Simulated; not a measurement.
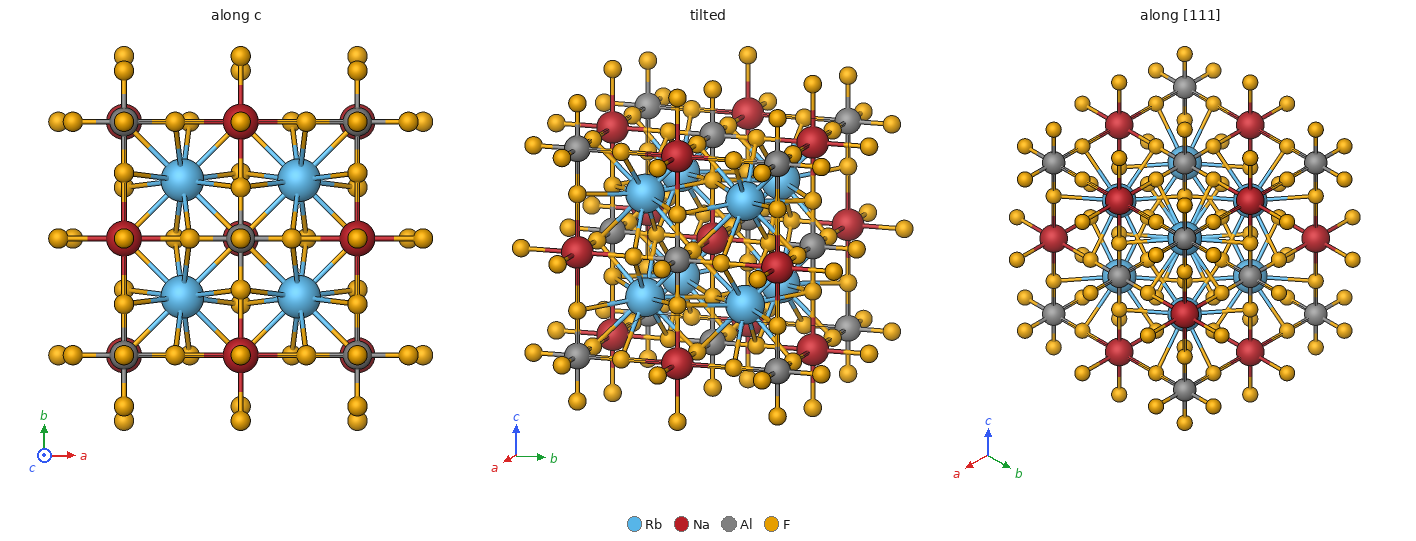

Ball-and-stick model, viewed along the c axis, slightly off an axis and along [111]. The conventional unit cell is outlined; an atom on or near a face, edge or corner is repeated at each equivalent position. Some atoms of the next cells are drawn as well.

The box has a = 8.449 Å, b = 8.449 Å, c = 8.449 Å, α = 90.00°, β = 90.00°, γ = 90.00°.

Bond cut-offs: Al–F up to 2.31 Å, F–Na up to 2.90 Å, F–Rb up to 3.60 Å (cut-off distances).

The composition is Rb₂NaAlF₆.

### Identify the Bravais lattice.

Face-centred cubic.

### Determine the space group.

Fm-3m (No. 225), with Rb on 8c, Na on 4b, Al on 4a and F on 24e.

### What structure family is shown?

Double perovskite (elpasolite, K₂NaAlF₆ type).

### What is the coordination of Rb?

Each Rb has twelve F at about 3.0 Å.

### Describe the environment of the Al atoms.

Each Al has six F in an octahedral arrangement at about 1.8 Å.

### What extended units do the bonds make?

With all bonds counted the structure is a three-dimensional framework. Leaving out the bonds to Na and Rb, what remains is separate AlF6 groups.

Its origin is a structure listed in the Materials Project. Earlier steps of the study may have refined or changed the cell and positions. It went into a calculation with the program.

Time and hardware: the r2SCAN single point behind this (10 atoms in its input) took 14 s on one thread of Intel Xeon Platinum 8259CL (Skylake/Cascade Lake), with a peak memory of 0.85 GiB. Command: `dft run input.yaml --threads 1 --pin off --max-ram 2560MiB --backend cpu --events-out ev --progress --plain --runs-dir out`. The host was shared, so the time is rough. The program was a development build.
